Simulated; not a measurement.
**AlCo: single-point calculation**

- system: AlCo (P4/mmm, 2 atoms in the cell)
- method: DFT PBEsol, scalar-relativistic, plane waves, PAW, no spin polarisation

The structure derives from a Materials Project entry. It belongs to a series of runs on one base structure; here: strain +0.000 along x and y, -0.030 along z, atoms carried along. Figures and captions count atoms from 1; the log counts them from 0 in places.

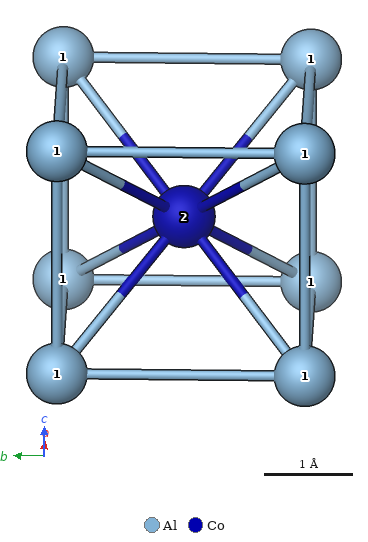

*The structure as given in the input (ball-and-stick view of the cell of the calculation, seen at an oblique angle; atoms are numbered from 1 in the order of the input).*

Summary:

| quantity | value |
| --- | --- |
| outcome | converged |
| space group (tolerance 0.01 Å) | P4/mmm (123) |
| electrons treated | 20 |
| free energy | −5618.7524 eV |
| Fermi energy | 15.440 eV |
| gap on the k-point mesh | none (metallic) |
| pressure | 7.25 GPa |
| largest force (length of the vector) | under 0.001 eV/Å |
| hardware | 1 thread of Oxide Virtual Turin-like (Zen 5), 32 GiB of memory available, shared host |
| wall time | 6.6 s |
| peak memory | 0.45 GiB |

Notes:

The run has no spin polarisation, so a magnetic state may lie lower.

The input:
```yaml
crystal:
  lattice:
    - [2.81940321, 0.0, 0.0]
    - [0.0, 2.81940321, 0.0]
    - [0.0, 0.0, 2.7348211137]
  atoms:
    - { symbol: Al, position: [0.0, 0.0, 0.0] }
    - { symbol: Co, position: [0.5, 0.5, 0.5] }
basis:
  ecutwfc: 420
kpoints:
  mp_grid: { grid: [16, 16, 16] }
hamiltonian:
  xc: pbesol
scf:
  occupations: { method: gaussian, width: 0.15 }
output:
  forces: true
  stress: true
  eigenvalues: true
  write_density: true
  write_potential: true
  elf: true
  volumetric_format: npy
```

Launched with:
```bash
dft run input.yaml --threads 1 --pin off --max-ram 2560MiB --backend cpu --events-out ev --progress --plain --runs-dir out
```

The program's output:
```
Engine: dft, x86_64-unknown-linux-gnu
Pseudopotentials: kind: paw
Pseudopotential: Al, paw, valence charge 3, recommended cutoff 420 eV (normal), Al.paw
Pseudopotential: Co, paw, valence charge 17, recommended cutoff 420 eV (normal), Co.paw
Functional definition: PBEsol
  exchange = pbesol_x
  correlation = pbesol_c
Crystal: 2 atoms, lattice volume = 21.739 Å³
Basis set: ecut = 420 eV, 437 PW (Γ), exchange–correlation on 40×40×40 points (8 copies of the dense FFT grid, shifted against one another)
Bands: 14, of which v1, the nominal top of the filled ones, is band 10 counted from 1 (9 counted from 0)
Symmetry: 16 space group operations
Space group: P4/mmm (ITA 123), of the structure as read, at distance tolerance 2.8e-5 Å
k-points: 405 of 4096
Non-local potential: Al, projectors of the file, l = 0: 2, l = 1: 2, l = 2: 1
Non-local potential: Co, projectors of the file, l = 0: 3, l = 1: 2, l = 2: 3, l = 3: 1
PAW form: soft (Blöchl's): semilocal exchange-correlation on the pseudo side does not see the compensation charge
PAW frozen core: Al, regenerated for the run's functional, and the local potential with it (the file was generated under x = pbe(κ = 0.804, μ = 0.2195149727645171), c = pbe(β = 0.06672455060314922))
PAW frozen core: Co, regenerated for the run's functional, and the local potential with it (the file was generated under x = pbe(κ = 0.804, μ = 0.2195149727645171), c = pbe(β = 0.06672455060314922))
PAW one-centre angular grid: Al, 110 points (default); XC on 64 Gauss nodes
PAW one-centre angular grid: Co, 590 points (default); XC on 64 Gauss nodes
Initial density: superposition of atomic densities (neutral atoms: chi_scale 0, normalization atom), corrected by the library's trained network
Initial wavefunctions: pseudopotential atomic-orbital guess
Functional: x = pbesol(κ = 0.804, μ = 0.12345679012345678), c = pbesol(β = 0.046)
SCF iter   1: F=—  HF=-5618.766660 eV  |F-HF|=—  |Δ(HF+E_count)|=         —  Δρ=2.99e-2  dr2=1.19e-1  ethr=1.77e-3  ⟨swp⟩=4.1  Hψ=25954  notcnv=0
preconditioner: auto → none  [metal: Δε(μ)=0.011 eV  Ē_g=8.692 eV  σ=0.150 eV  W_gap=0.04  n_scr=6 (ndim 8)  ℏωp=27.6 eV  f_vac=0.000  D(μ)=0.80/eV (n_scr^D=6)  sad-step TF]
SCF iter   2: F=—  HF=-5618.755479 eV  |F-HF|=—  |Δ(HF+E_count)|=   1.12e-2  Δρ=1.32e-2  dr2=2.69e-2  ethr=5.96e-4  ⟨swp⟩=1.8  Hψ=9473  notcnv=0  defer=11
SCF iter   3: F=—  HF=-5618.752475 eV  |F-HF|=—  |Δ(HF+E_count)|=   3.00e-3  Δρ=1.81e-3  dr2=5.11e-4  ethr=1.34e-4  ⟨swp⟩=1.0  Hψ=5679  notcnv=0  defer=11
SCF iter   4: F=—  HF=-5618.752420 eV  |F-HF|=—  |Δ(HF+E_count)|=   5.49e-5  Δρ=2.19e-4  dr2=1.36e-6  ethr=2.55e-6  ⟨swp⟩=1.6  Hψ=6450  notcnv=0  defer=11
SCF iter   5: F=—  HF=-5618.752444 eV  |F-HF|=—  |Δ(HF+E_count)|=   2.31e-5  Δρ=9.84e-6  dr2=1.64e-8  ethr=6.81e-9  ⟨swp⟩=2.3  Hψ=8679  notcnv=0  defer=11
SCF iter   6: F=-5618.752444 eV  HF=-5618.752444 eV  |F-HF|=2.07e-10  |Δ(HF+E_count)|=   2.96e-9  Δρ=1.23e-6  dr2=2.75e-10  ethr=8.18e-11  ⟨swp⟩=5.5  Hψ=31120  notcnv=0
SCF 1 converged in 6 iterations: F = -5618.752444 eV  dr2 = 2.75e-10
  greatest PAW one-centre occupation: 1.001 electrons in one spin orbital (limit 2), on the Co atom at site 1 (counted from 0), in its partial waves of l = 1
```

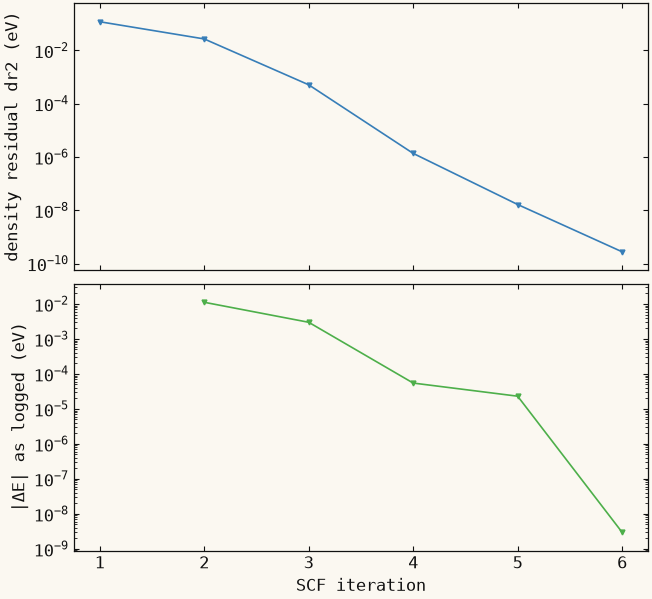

*Convergence of the self-consistent field: density residual dr2 and size of the energy change against the SCF iteration.*

The residual falls at every step.

```
SCF converged after 6 iterations
Free energy (F): -5618.752444 eV
Harris-Foulkes:  -5618.752444 eV  (|F-HF|=2.07e-10)
Internal energy: -5618.742890 eV  (E = F + TS)
E sigma→0 (E₀):  -5618.747667 eV
Entropy (-TS):   -0.009553 eV (-4.777 meV/atom)
Fermi energy:    15.440199 eV
--- Per-component energies (eV) ---
  E_band       = -265.796815
  E_kinetic    = 486.757085
  E_local      = -3596.531460  (includes V_loc(G=0)·N_el)
  E_nonlocal   = 468.656970
  E_hartree    = 1554.953374
  E_xc         = -200.386106
  E_vxc        = -237.881830  (∫ρ·V_xc dr)
  E_paw        = -1940.655245  (= ΣΔE_a)
  E_vpaw       = -496.703611  (= ΣTr[D̂ρ^β])
  E_aug_tail   = 0.000067  (compensation charges beyond the density's cutoff)
  E_ewald      = -2391.745135
  E_core_change = 0.207558  (= ΣΔE_core)
  E_smearing   = -0.009553  (= −TS)
  E_closure    = 0.000000  (closes the sum)
  Σ components = -5618.752444   (vs F -5618.752444, Δ=0.00e0)
--- Forces (eV/Å), atoms counted from 1 ---
  atom   1  Al     0.00000000     0.00000000     0.00000000
  atom   2  Co     0.00000000     0.00000000     0.00000000
  max |Σ_I F_I| component: 1.01e-28 eV/Å
--- Stress (GPa, compression-positive) ---
        4.977207       0.000000       0.000000
        0.000000       4.977207       0.000000
        0.000000       0.000000      11.790227
  P = ⅓ Tr σ = 7.2482 GPa (72.482 kbar)
--- Band table (eV; the first three rows and the last of 405) ---
  k-point 0: bands = ["-79.0554", "-42.5010", "-42.5010", "-42.4563", "3.9394", "12.1435", "12.2038", "14.4913", "14.6261", "14.6261", "21.3354", "21.3354", "22.5102", "24.3414"]
  k-point 1: bands = ["-79.0553", "-42.5008", "-42.5008", "-42.4589", "4.0201", "12.1684", "12.2060", "14.4969", "14.5750", "14.5750", "21.4505", "21.4505", "21.5864", "24.3295"]
  k-point 2: bands = ["-79.0547", "-42.5002", "-42.5002", "-42.4665", "4.2612", "12.1961", "12.2403", "14.4356", "14.4356", "14.5130", "20.1023", "21.7825", "21.7825", "24.2940"]
  k-point 404: bands = ["-79.0427", "-42.5393", "-42.5393", "-42.5159", "11.2230", "11.2276", "11.2276", "15.1822", "15.3093", "17.7579", "17.7579", "17.8849", "20.1913", "20.9510"]
```

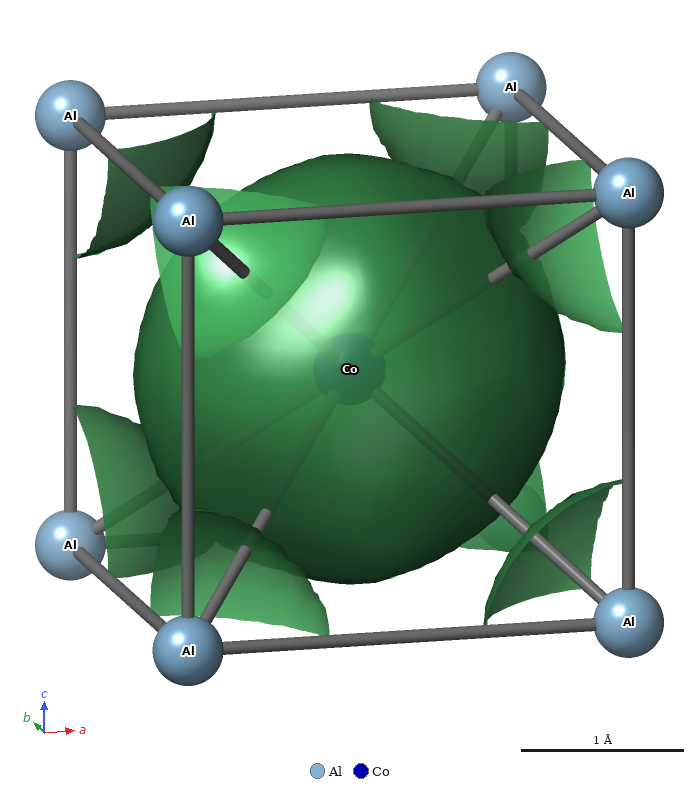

*Isosurface of the ELF at 0.4 (green), seen slightly off an axis. Core shells and regions of very low density are left out. Sticks mark near contacts. The outline is the cell set on symmetry axes.*

The ELF exceeds this value in one network that runs through the whole crystal, counted in one cell of 2 atoms.  Values along some short contacts: Al–Co (2.42 Å): the ELF is about 0.40 at the midpoint (nearly free electrons, as in a simple metal). Co–Co (2.73 Å): the ELF is about 0.40 at the midpoint, which marks metallic bonding. In a PAW calculation such maps are meaningful between the atoms, not at the nuclei.

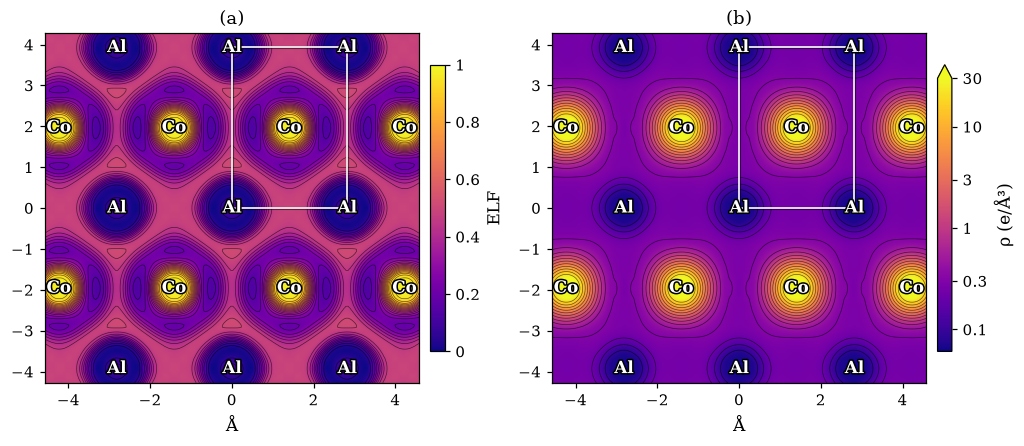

*(a) ELF; (b) valence pseudo-density on the (101) plane of the conventional cell.*

Al–Co (2.42 Å): ρ is about 0.35 e/Å³ halfway; the ELF is about 0.40 at the midpoint, which marks metallic bonding. Co–Co (2.82 Å): ρ at the midpoint is about 0.26 e/Å³; the ELF is about 0.40 at the midpoint, which marks metallic bonding. Al–Al (2.82 Å): the density is about 0.24 e/Å³ at the midpoint; the ELF is about 0.50 at the midpoint, which marks nearly free electrons, as in a simple metal. Away from the nuclei the density in this plane falls to 0.24 e/Å³ at its lowest. The strong features right at Co lie inside the PAW spheres (semicore, d or f shells) and say nothing about bonding.
